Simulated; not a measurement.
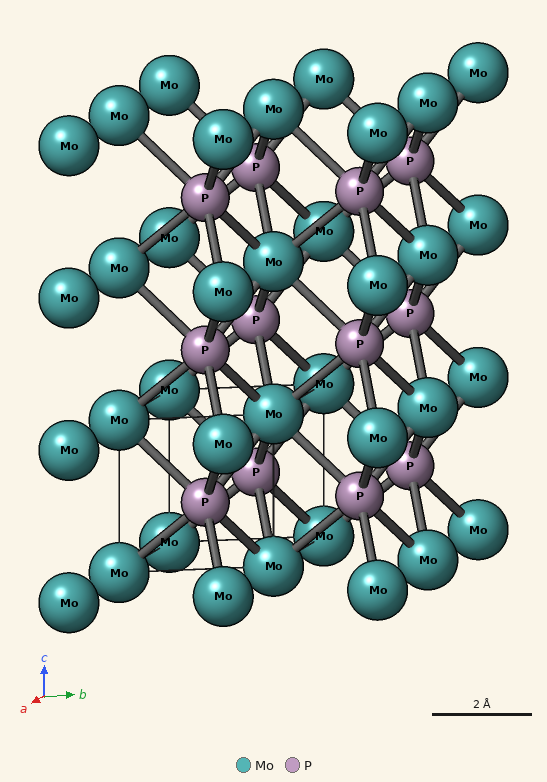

Figure 1. The structure as given in the input (ball-and-stick view of the cell of the calculation, repeated 2 × 2 × 3, seen slightly off an axis). Near neighbours in the crystal (not all of them lie inside the picture): Mo has 6 P at 2.43 Å; P has 6 Mo at 2.43 Å.

MoP: geometry relaxation (part 1 of 2)

System: MoP (2 atoms in the cell).
Method: DFT LDA, scalar-relativistic, plane waves, PAW, no spin polarisation.

The structure derives from an entry of the Crystallography Open Database. It belongs to a series of runs on one base structure; here: relaxed at 40 GPa.

## Input file
```yaml
crystal:
  lattice:
    - [3.1939657107, 0.0, 0.0]
    - [-1.5969828554, 2.7660554443, 0.0]
    - [0.0, 0.0, 3.1548261639]
  atoms:
    - { symbol: Mo, position: [0.0, 0.0, 0.0] }
    - { symbol: P, position: [0.3333333333, 0.6666666667, 0.5] }
basis:
  ecutwfc: 420
kpoints:
  mp_grid: { grid: [18, 18, 14] }
hamiltonian:
  xc: lda
scf:
  occupations: { method: fermi_dirac, width: 0.15 }
output:
  forces: true
  stress: true
  eigenvalues: true
relax:
  adjacent_minimum: "off"
  f_tol: 0.001
  max_steps: 60
  cell: { stress_tol: 0.02, p_target: 40.0 }
```

Machine: 1 thread of Intel Xeon @ 2.70GHz, 189 GiB of memory available, shared host.

Run as:
```bash
dft run input.yaml --threads 1 --pin off --max-ram 3072MiB --backend cpu --events-out ev --progress --plain --runs-dir out
```

## Output
```
Engine: dft, x86_64-unknown-linux-gnu
Pseudopotentials: kind: paw
Pseudopotential: Mo, paw, valence charge 14, recommended cutoff 420 eV (normal), Mo.paw
Pseudopotential: P, paw, valence charge 5, recommended cutoff 420 eV (normal), P.paw
Functional definition: SPW92
  exchange = slater_x
  correlation = pw_c
Crystal: 2 atoms, lattice volume = 27.872 Å³
Basis set: ecut = 420 eV, 551 PW (Γ)
Bands: 14, of which v1, the nominal top of the filled ones, is band 10 counted from 1 (9 counted from 0)
Symmetry: 12 space group operations
Space group: P-6m2 (ITA 187), of the structure as read, at distance tolerance 3.0e-5 Å
k-points: 296 of 4536 (time reversal used)
Non-local potential: Mo, projectors of the file, l = 0: 3, l = 1: 2, l = 2: 2, l = 3: 1
Non-local potential: P, projectors of the file, l = 0: 2, l = 1: 2, l = 2: 2
PAW form: soft (Blöchl's): semilocal exchange-correlation on the pseudo side does not see the compensation charge
PAW frozen core: Mo, regenerated for the run's functional, and the local potential with it (the file was generated under x = pbe(κ = 0.804, μ = 0.2195149727645171), c = pbe(β = 0.06672455060314922))
PAW frozen core: P, regenerated for the run's functional, and the local potential with it (the file was generated under x = pbe(κ = 0.804, μ = 0.2195149727645171), c = pbe(β = 0.06672455060314922))
PAW one-centre angular grid: Mo, 590 points (default); XC on 64 Gauss nodes
PAW one-centre angular grid: P, 110 points (default); XC on 64 Gauss nodes
Initial density: superposition of atomic densities (neutral atoms: chi_scale 0, normalization atom), corrected by the library's trained network
Initial wavefunctions: pseudopotential atomic-orbital guess
Functional: x = slater, c = lda
SCF iter   1: F=—  HF=-5570.415175 eV  |F-HF|=—  |Δ(HF+E_count)|=         —  Δρ=8.98e-3  dr2=8.68e-3  ethr=1.77e-3  ⟨swp⟩=5.0  Hψ=24307  notcnv=0
preconditioner: auto → none  [metal: Δε(μ)=0.026 eV  Ē_g=9.022 eV  σ=0.150 eV  W_gap=0.04  n_scr=8 (ndim 8)  ℏωp=23.3 eV  f_vac=0.000  D(μ)=0.77/eV (n_scr^D=2)  sad-step TF]
SCF iter   2: F=—  HF=-5570.414344 eV  |F-HF|=—  |Δ(HF+E_count)|=   8.31e-4  Δρ=5.10e-3  dr2=3.14e-3  ethr=4.57e-5  ⟨swp⟩=1.0  Hψ=6515  notcnv=0
SCF iter   3: F=—  HF=-5570.413934 eV  |F-HF|=—  |Δ(HF+E_count)|=   4.11e-4  Δρ=2.96e-4  dr2=1.87e-5  ethr=1.65e-5  ⟨swp⟩=2.5  Hψ=5632  notcnv=0
SCF iter   4: F=—  HF=-5570.413929 eV  |F-HF|=—  |Δ(HF+E_count)|=   4.47e-6  Δρ=7.15e-5  dr2=6.81e-7  ethr=9.85e-8  ⟨swp⟩=2.0  Hψ=6782  notcnv=0
iter 5 did not close the SCF: its close was put off for the readings that it lacked (scf_convergence_deferred on its scf_iter line)
SCF iter   5: F=-5570.413929 eV  HF=-5570.413929 eV  |F-HF|=1.97e-8  |Δ(HF+E_count)|=   1.55e-7  Δρ=1.66e-5  dr2=4.00e-8  ethr=3.58e-9  ⟨swp⟩=2.9  Hψ=7244  notcnv=0
SCF iter   6: F=-5570.413929 eV  HF=-5570.413929 eV  |F-HF|=2.34e-9  |Δ(HF+E_count)|=   9.80e-9  Δρ=3.67e-6  dr2=3.17e-9  ethr=2.11e-10  ⟨swp⟩=2.0  Hψ=13807  notcnv=0
SCF 1 converged in 6 iterations: F = -5570.413929 eV  dr2 = 3.17e-9
  greatest PAW one-centre occupation: 0.999 electrons in one spin orbital (limit 2), on the Mo atom at site 0 (counted from 0), in its partial waves of l = 0
relax step   1: F+E_penalty+E_count = -5570.41392925 eV  Δ(F+E_penalty+E_count) = +0.000e0 eV  max|allowed force component| = 5.551e-17 eV/Å  Δτ_max = 0.0000 Å  P = +0.004 GPa  Ω = 27.872 Å³  (6 SCF iters, dr2 threshold 1.00e-7 eV, accepted)
Crystal: 2 atoms, lattice volume = 24.472 Å³
Basis set: ecut = 420 eV, 467 PW (Γ)
Initial density: handed on by an earlier stage of this run
Initial wavefunctions: those handed on with the density
iter 1 solved again at ethr=1.02e-4 eV; its pass at ethr=3.10e-3 eV (dr2=1.93e-2 eV) is discarded
SCF iter   1: F=—  HF=-5570.027662 eV  |F-HF|=—  |Δ(HF+E_count)|=         —  Δρ=9.60e-3  dr2=1.94e-2  ethr=1.02e-4  ⟨swp⟩=1.0  Hψ=27745  notcnv=0
preconditioner: auto → none  [metal: Δε(μ)=0.034 eV  Ē_g=10.046 eV  σ=0.150 eV  W_gap=0.06  n_scr=8 (ndim 8)  ℏωp=24.9 eV  f_vac=0.000  D(μ)=0.63/eV (n_scr^D=2)]
SCF iter   2: F=—  HF=-5570.022263 eV  |F-HF|=—  |Δ(HF+E_count)|=   5.40e-3  Δρ=4.22e-3  dr2=3.13e-3  ethr=1.02e-4  ⟨swp⟩=2.4  Hψ=5519  notcnv=0
SCF iter   3: F=—  HF=-5570.021607 eV  |F-HF|=—  |Δ(HF+E_count)|=   6.56e-4  Δρ=6.00e-4  dr2=3.25e-5  ethr=1.64e-5  ⟨swp⟩=2.3  Hψ=5585  notcnv=0
SCF iter   4: F=—  HF=-5570.021615 eV  |F-HF|=—  |Δ(HF+E_count)|=   7.46e-6  Δρ=7.12e-5  dr2=5.36e-7  ethr=1.71e-7  ⟨swp⟩=2.1  Hψ=6003  notcnv=0
iter 5 did not close the SCF: its close was put off for the readings that it lacked (scf_convergence_deferred on its scf_iter line)
SCF iter   5: F=-5570.021615 eV  HF=-5570.021615 eV  |F-HF|=2.58e-9  |Δ(HF+E_count)|=   2.81e-8  Δρ=1.35e-5  dr2=9.50e-9  ethr=2.82e-9  ⟨swp⟩=2.0  Hψ=7058  notcnv=0
SCF iter   6: F=-5570.021615 eV  HF=-5570.021615 eV  |F-HF|=7.82e-11  |Δ(HF+E_count)|=   3.54e-9  Δρ=8.56e-7  dr2=1.30e-10  ethr=5.00e-11  ⟨swp⟩=1.2  Hψ=12479  notcnv=0
SCF 2 converged in 6 iterations: F = -5570.021615 eV  dr2 = 1.30e-10
relax step   2: F+E_penalty+E_count = -5570.02161488 eV  Δ(F+E_penalty+E_count) = +3.923e-1 eV  max|allowed force component| = 1.619e-17 eV/Å  Δτ_max = 0.0000 Å  P = +41.890 GPa  Ω = 24.472 Å³  energy of the carried Pulay correction = +8.615e-4 eV  (6 SCF iters, dr2 threshold 2.00e-7 eV, accepted)
Crystal: 2 atoms, lattice volume = 24.559 Å³
Basis set: ecut = 420 eV, 479 PW (Γ)
iter 1 solved again at ethr=2.96e-6 eV; its pass at ethr=3.10e-3 eV (dr2=5.62e-4 eV) is discarded
SCF iter   1: F=—  HF=-5570.045318 eV  |F-HF|=—  |Δ(HF+E_count)|=         —  Δρ=1.61e-3  dr2=6.04e-4  ethr=2.96e-6  ⟨swp⟩=1.8  Hψ=26768  notcnv=0
preconditioner: auto → none  [metal: Δε(μ)=0.014 eV  Ē_g=9.985 eV  σ=0.150 eV  W_gap=0.02  n_scr=8 (ndim 8)  ℏωp=24.9 eV  f_vac=0.000  D(μ)=0.62/eV (n_scr^D=2)]
SCF iter   2: F=—  HF=-5570.045097 eV  |F-HF|=—  |Δ(HF+E_count)|=   2.20e-4  Δρ=5.62e-4  dr2=4.49e-5  ethr=2.96e-6  ⟨swp⟩=2.3  Hψ=6026  notcnv=0
SCF iter   3: F=—  HF=-5570.045086 eV  |F-HF|=—  |Δ(HF+E_count)|=   1.13e-5  Δρ=1.51e-4  dr2=2.17e-6  ethr=2.36e-7  ⟨swp⟩=2.3  Hψ=5695  notcnv=0
iter 4 did not close the SCF: its close was put off for the readings that it lacked (scf_convergence_deferred on its scf_iter line)
SCF iter   4: F=-5570.045086 eV  HF=-5570.045086 eV  |F-HF|=2.71e-9  |Δ(HF+E_count)|=   2.56e-7  Δρ=1.29e-5  dr2=1.45e-8  ethr=1.14e-8  ⟨swp⟩=1.1  Hψ=4333  notcnv=0
iter 5 did not close the SCF: its close was put off for the readings that it lacked (scf_convergence_deferred on its scf_iter line)
SCF iter   5: F=-5570.045086 eV  HF=-5570.045086 eV  |F-HF|=9.09e-11  |Δ(HF+E_count)|=   2.64e-9  Δρ=1.79e-6  dr2=3.26e-10  ethr=7.65e-11  ⟨swp⟩=2.3  Hψ=6663  notcnv=0
SCF iter   6: F=-5570.045086 eV  HF=-5570.045086 eV  |F-HF|=6.37e-12  |Δ(HF+E_count)|=  1.09e-11  Δρ=3.90e-7  dr2=1.45e-11  ethr=1.71e-12  ⟨swp⟩=1.0  Hψ=11726  notcnv=0
SCF 3 converged in 6 iterations: F = -5570.045086 eV  dr2 = 1.45e-11
relax step   3: F+E_penalty+E_count = -5570.04508586 eV  Δ(F+E_penalty+E_count) = -2.347e-2 eV  max|allowed force component| = 8.327e-17 eV/Å  Δτ_max = 0.0000 Å  P = +39.674 GPa  Ω = 24.559 Å³  energy of the carried Pulay correction = +8.389e-4 eV  (6 SCF iters, dr2 threshold 2.00e-7 eV, accepted)
Crystal: 2 atoms, lattice volume = 24.558 Å³
iter 1 solved again at ethr=2.32e-7 eV; its pass at ethr=3.10e-3 eV (dr2=4.40e-5 eV) is discarded
SCF iter   1: F=—  HF=-5570.045270 eV  |F-HF|=—  |Δ(HF+E_count)|=         —  Δρ=5.03e-4  dr2=5.64e-5  ethr=2.32e-7  ⟨swp⟩=3.0  Hψ=26485  notcnv=0
preconditioner: auto → none  [metal: Δε(μ)=0.005 eV  Ē_g=9.991 eV  σ=0.150 eV  W_gap=0.01  n_scr=8 (ndim 8)  ℏωp=24.9 eV  f_vac=0.000  D(μ)=0.62/eV (n_scr^D=2)]
SCF iter   2: F=—  HF=-5570.045249 eV  |F-HF|=—  |Δ(HF+E_count)|=   2.07e-5  Δρ=1.75e-4  dr2=3.90e-6  ethr=2.32e-7  ⟨swp⟩=2.2  Hψ=6001  notcnv=0
SCF iter   3: F=—  HF=-5570.045248 eV  |F-HF|=—  |Δ(HF+E_count)|=   9.26e-7  Δρ=4.87e-5  dr2=2.16e-7  ethr=2.05e-8  ⟨swp⟩=2.2  Hψ=5894  notcnv=0
iter 4 did not close the SCF: its close was put off for the readings that it lacked (scf_convergence_deferred on its scf_iter line)
SCF iter   4: F=-5570.045248 eV  HF=-5570.045248 eV  |F-HF|=1.77e-10  |Δ(HF+E_count)|=   2.73e-8  Δρ=3.44e-6  dr2=9.19e-10  ethr=1.13e-9  ⟨swp⟩=1.1  Hψ=4219  notcnv=0
iter 5 did not close the SCF: its close was put off for the readings that it lacked (scf_convergence_deferred on its scf_iter line)
SCF iter   5: F=-5570.045248 eV  HF=-5570.045248 eV  |F-HF|=1.82e-11  |Δ(HF+E_count)|=  1.33e-10  Δρ=5.69e-7  dr2=3.75e-11  ethr=4.84e-12  ⟨swp⟩=2.3  Hψ=6803  notcnv=0
SCF iter   6: F=-5570.045248 eV  HF=-5570.045248 eV  |F-HF|=0.00e0  |Δ(HF+E_count)|=  7.28e-12  Δρ=1.37e-7  dr2=1.30e-12  ethr=1.00e-12  ⟨swp⟩=1.0  Hψ=9484  notcnv=0
the search or the solves at the SCF's close seem to have found levels that the self-consistency loop had missed (the run counts 1). By its estimate they hold under 1e-12 electrons; where the run keeps them, the occupations were computed again with them
SCF 4 converged in 6 iterations: F = -5570.045248 eV  dr2 = 1.30e-12
relax step   4: F+E_penalty+E_count = -5570.04524790 eV  Δ(F+E_penalty+E_count) = -1.620e-4 eV  max|allowed force component| = 2.429e-17 eV/Å  Δτ_max = 0.0000 Å  P = +39.923 GPa  Ω = 24.558 Å³  energy of the carried Pulay correction = +8.388e-4 eV  (6 SCF iters, dr2 threshold 2.00e-7 eV, accepted)
Crystal: 2 atoms, lattice volume = 24.553 Å³
iter 1 solved again at ethr=2.56e-10 eV; its pass at ethr=3.10e-3 eV (dr2=4.86e-8 eV) is discarded
SCF iter   1: F=—  HF=-5570.044080 eV  |F-HF|=—  |Δ(HF+E_count)|=         —  Δρ=1.46e-5  dr2=4.12e-8  ethr=2.56e-10  ⟨swp⟩=2.1  Hψ=25990  notcnv=0
preconditioner: auto → none  [metal: Δε(μ)=0.007 eV  Ē_g=9.993 eV  σ=0.150 eV  W_gap=0.01  n_scr=8 (ndim 8)  ℏωp=24.9 eV  f_vac=0.000  D(μ)=0.62/eV (n_scr^D=2)]
iter 2 did not close the SCF: its close was put off for the readings that it lacked (scf_convergence_deferred on its scf_iter line)
SCF iter   2: F=-5570.044080 eV  HF=-5570.044080 eV  |F-HF|=3.41e-9  |Δ(HF+E_count)|=   1.24e-8  Δρ=6.26e-6  dr2=6.29e-9  ethr=2.17e-10  ⟨swp⟩=2.4  Hψ=5367  notcnv=0
iter 3 did not close the SCF: its close was put off for the readings that it lacked (scf_convergence_deferred on its scf_iter line)
SCF iter   3: F=-5570.044080 eV  HF=-5570.044080 eV  |F-HF|=4.55e-12  |Δ(HF+E_count)|=   1.28e-9  Δρ=1.06e-6  dr2=1.08e-10  ethr=3.31e-11  ⟨swp⟩=2.3  Hψ=5396  notcnv=0
iter 4 did not close the SCF: its close was put off for the readings that it lacked (scf_convergence_deferred on its scf_iter line)
SCF iter   4: F=-5570.044080 eV  HF=-5570.044080 eV  |F-HF|=0.00e0  |Δ(HF+E_count)|=  1.27e-11  Δρ=1.25e-7  dr2=2.11e-12  ethr=1.00e-12  ⟨swp⟩=1.7  Hψ=5086  notcnv=0
iter 5 did not close the SCF: its close was put off for the readings that it lacked (scf_convergence_deferred on its scf_iter line)
SCF iter   5: F=-5570.044080 eV  HF=-5570.044080 eV  |F-HF|=1.82e-12  |Δ(HF+E_count)|=  1.82e-12  Δρ=1.90e-8  dr2=2.28e-14  ethr=1.00e-12  ⟨swp⟩=1.0  Hψ=4144  notcnv=0
SCF iter   6: F=-5570.044080 eV  HF=-5570.044080 eV  |F-HF|=9.09e-13  |Δ(HF+E_count)|=  1.82e-12  Δρ=5.31e-9  dr2=8.24e-15  ethr=1.00e-12  ⟨swp⟩=1.0  Hψ=9472  notcnv=0
SCF 5 converged in 6 iterations: F = -5570.044080 eV  dr2 = 8.24e-15
relax step   5: F+E_penalty+E_count = -5570.04407981 eV  Δ(F+E_penalty+E_count) = +1.168e-3 eV  max|allowed force component| = 1.850e-17 eV/Å  Δτ_max = 0.0000 Å  P = +40.000 GPa  Ω = 24.553 Å³  energy of the carried Pulay correction = +8.401e-4 eV  (6 SCF iters, dr2 threshold 1.49e-8 eV, accepted)
Initial wavefunctions: pseudopotential atomic-orbital guess (no wavefunctions were taken with the density)
iter 1 solved again at ethr=4.47e-8 eV; its pass at ethr=3.10e-3 eV (dr2=8.50e-6 eV) is discarded
SCF iter   1: F=—  HF=-5570.043537 eV  |F-HF|=—  |Δ(HF+E_count)|=         —  Δρ=1.22e-4  dr2=3.64e-7  ethr=4.47e-8  ⟨swp⟩=3.1  Hψ=36572  notcnv=0
SCF iter   2: F=—  HF=-5570.043538 eV  |F-HF|=—  |Δ(HF+E_count)|=   8.86e-7  Δρ=6.06e-5  dr2=8.33e-8  ethr=1.91e-9  ⟨swp⟩=1.1  Hψ=4288  notcnv=0
SCF iter   3: F=—  HF=-5570.043538 eV  |F-HF|=—  |Δ(HF+E_count)|=   1.40e-7  Δρ=2.66e-6  dr2=7.22e-10  ethr=4.38e-10  ⟨swp⟩=1.1  Hψ=4493  notcnv=0
SCF iter   4: F=—  HF=-5570.043538 eV  |F-HF|=—  |Δ(HF+E_count)|=  7.91e-11  Δρ=5.49e-7  dr2=1.71e-11  ethr=3.80e-12  ⟨swp⟩=2.2  Hψ=6871  notcnv=0
iter 5 did not close the SCF: its close was put off for the readings that it lacked (scf_convergence_deferred on its scf_iter line)
SCF iter   5: F=-5570.043538 eV  HF=-5570.043538 eV  |F-HF|=0.00e0  |Δ(HF+E_count)|=  9.09e-13  Δρ=5.06e-8  dr2=4.22e-13  ethr=1.00e-12  ⟨swp⟩=1.0  Hψ=4144  notcnv=0
iter 6 did not close the SCF: its close was put off for the readings that it lacked (scf_convergence_deferred on its scf_iter line)
SCF iter   6: F=-5570.043538 eV  HF=-5570.043538 eV  |F-HF|=3.64e-12  |Δ(HF+E_count)|=  3.64e-12  Δρ=8.71e-9  dr2=9.17e-15  ethr=1.00e-12  ⟨swp⟩=1.0  Hψ=4144  notcnv=0
iter 7 did not close the SCF: its close was put off for the readings that it lacked (scf_convergence_deferred on its scf_iter line)
SCF iter   7: F=-5570.043538 eV  HF=-5570.043538 eV  |F-HF|=1.82e-12  |Δ(HF+E_count)|=  5.46e-12  Δρ=1.94e-9  dr2=5.84e-16  ethr=1.00e-12  ⟨swp⟩=1.0  Hψ=4144  notcnv=0
iter 8 did not close the SCF: its close was put off for the readings that it lacked (scf_convergence_deferred on its scf_iter line)
SCF iter   8: F=-5570.043538 eV  HF=-5570.043538 eV  |F-HF|=1.82e-12  |Δ(HF+E_count)|=  1.82e-12  Δρ=4.49e-10  dr2=4.20e-17  ethr=1.00e-12  ⟨swp⟩=1.0  Hψ=4144  notcnv=0
SCF iter   9: F=-5570.043538 eV  HF=-5570.043538 eV  |F-HF|=9.09e-13  |Δ(HF+E_count)|=  9.09e-13  Δρ=1.40e-10  dr2=3.12e-18  ethr=1.00e-12  ⟨swp⟩=1.8  Hψ=10237  notcnv=0
SCF 6 converged in 9 iterations: F = -5570.043538 eV  dr2 = 3.12e-18
```

The LDA cell relaxation behind this (2 atoms in its input) needed 85 s of wall time on one thread of Intel Xeon at 2.7 GHz. The machine was shared, and the program was a development build.
